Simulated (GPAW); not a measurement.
# VO$_{2}$: what the fields show

```cif
data_structure
_symmetry_space_group_name_H-M 'P 1'
_symmetry_Int_Tables_number 1
_cell_length_a 5.4365
_cell_length_b 4.5050
_cell_length_c 5.4338
_cell_angle_alpha 90.000
_cell_angle_beta 112.014
_cell_angle_gamma 90.000
_cell_volume 123.38
loop_
_atom_site_label
_atom_site_type_symbol
_atom_site_fract_x
_atom_site_fract_y
_atom_site_fract_z
_atom_site_occupancy
V1 V 0.24917 0.00422 0.24518 1
V2 V 0.75083 0.50422 0.25482 1
V3 V 0.75083 0.99578 0.75482 1
V4 V 0.24917 0.49578 0.74518 1
O1 O 0.40081 0.29863 0.10095 1
O2 O 0.59919 0.79863 0.39905 1
O3 O 0.59919 0.70137 0.89905 1
O4 O 0.40081 0.20137 0.60095 1
O5 O 0.10016 0.79831 0.90094 1
O6 O 0.89985 0.29832 0.59906 1
O7 O 0.89985 0.20168 0.09906 1
O8 O 0.10016 0.70168 0.40094 1
```

Space group P2₁/c; a structure from a database of computed crystals, not necessarily the ambient phase; not relaxed (largest force 0.3 eV/Å); spin-polarised.

These are results of GPAW Kohn-Sham DFT of a periodic cell, PBE, GPAW PAW data sets (gpaw-data 1.2.1) (GPAW), not measurements.

In a PAW calculation such maps are meaningful between the atoms, not at the nuclei.

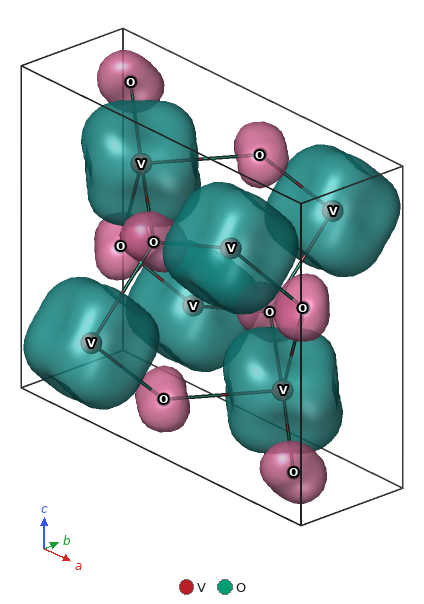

Figure 1. Isosurfaces of the spin density (up minus down) at +0.04 (teal) and −0.04 e/Å³ (pink), seen slightly off an axis. Sticks mark near contacts.

Which atoms carry the moments, and with what signs?

Answer. The spin density sits on V: +1.1 μB (×4) in one cell of 12 atoms, with smaller moments on O (up to −0.05 μB): parallel moments (a ferromagnetic arrangement) in this solution. The cell of the calculation (12 atoms) carries 4.0 μB of net spin moment.

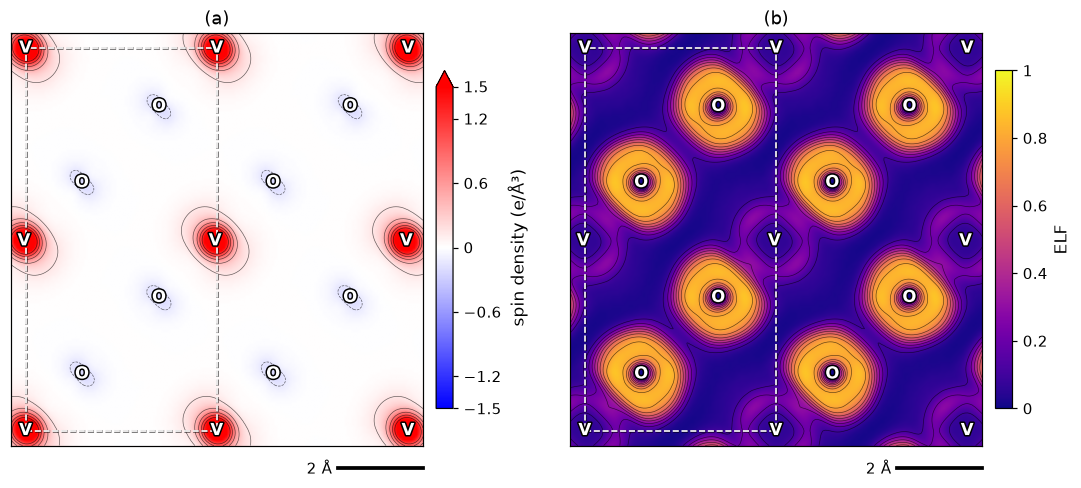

Figure 2. (a) spin density; (b) ELF on the (101) plane of the conventional cell.

Describe what can be read from this map.

Answer.
- The plane passes through V and O nuclei.
- V–O (1.88 Å): the ELF peaks at about 0.85 in the valence shell of O, 0.6 Å from its nucleus, and is about 0.35 at the midpoint.
- V–O (1.93 Å): the ELF peaks at about 0.85 in the valence shell of O, 0.6 Å from its nucleus, and is about 0.30 at the midpoint.

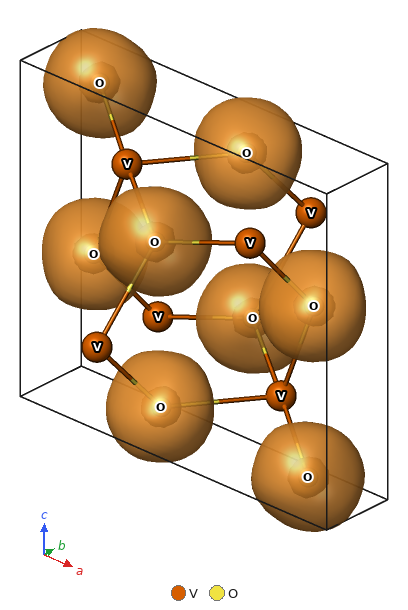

Figure 3. Isosurface of the ELF at 0.65 (orange), seen slightly off an axis. Core shells and regions of very low density are left out. Sticks mark near contacts.

Describe the localisation domains.

Answer. At this value the surface marks out eight regions wrapped around O (the valence shell of each), counted in one cell of 12 atoms. Regions shared between cells count once.

Run time: a run of the GPAW calculation behind this (12 atoms in its input) needed 36 min of wall time on one thread of Intel Xeon Platinum 8375C (Ice Lake). The host was shared with other jobs, which can slow a run.
